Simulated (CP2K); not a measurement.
System: Li3Sb, space group Fm-3m (No. 225), 4 atoms in the primitive cell.

```xyz
4
Lattice="4.6280 0.0000 0.0000 2.3140 4.0079 0.0000 2.3140 1.3360 3.7787" Properties=species:S:1:pos:R:3 pbc="T T T"
Sb    0.0000    0.0000    0.0000
Li    2.3140    1.3360    0.9447
Li    6.9419    4.0079    2.8340
Li    4.6280    2.6720    1.8894
```

Method: r2SCAN, POTENTIAL_UZH Sb GTH-SCAN-q5, Li GTH-SCAN-q3; TZVP-MOLOPT-SCAN-GTH basis, no spin polarisation, no spin-orbit coupling, 7×7×7 k mesh, Fermi-Dirac smearing of 0.01 eV (CP2K 2026.2).

What will the band structure look like? The path is Γ–X–W–K–Γ–L–U–W–L–K|U–X.

The bands leave a gap. The gap along this path is 1.06 eV and indirect, from the valence-band top between K and Γ to the conduction-band bottom at X; the smallest direct gap is 2.89 eV, at Γ. At Γ the top valence band lies only 0.01 eV lower. The top valence band spans 2.5 eV and the lowest conduction band 2.7 eV. The direct gaps are 2.89 eV at Γ, 6.34 eV at W and 3.72 eV at K.

The basis of atomic orbitals isn't converged, which shifts gaps and empty levels. Spin-orbit coupling is left out, which matters for Sb. LDA, GGA and most meta-GGA functionals understate gaps. The cell comes from a database of computed structures, and whether it is the stable form of this composition wasn't checked.

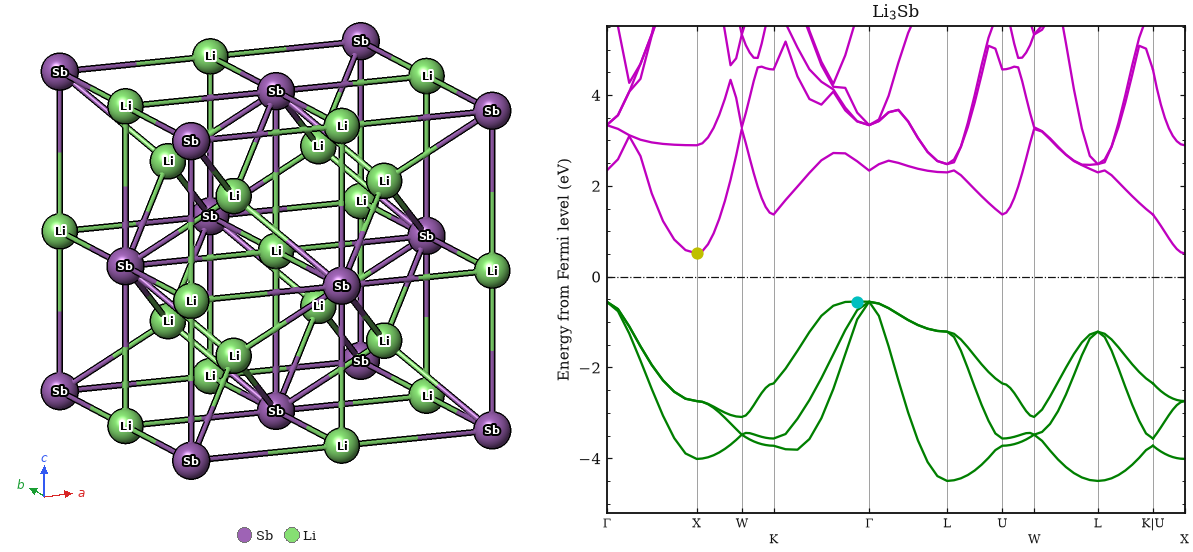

Band structure, beside the structure. Energies are counted from the Fermi level.

Timing: the r2SCAN band structure behind this (4 atoms in its input) took 57 s (wall time) on 4 MPI ranks of Arm Neoverse V1. Command: `OMP_NUM_THREADS=1 mpirun -n 4 cp2k.psmp -i li3sb_bands.inp -o li3sb_bands.out`. The host was shared with other jobs, which can slow a run.
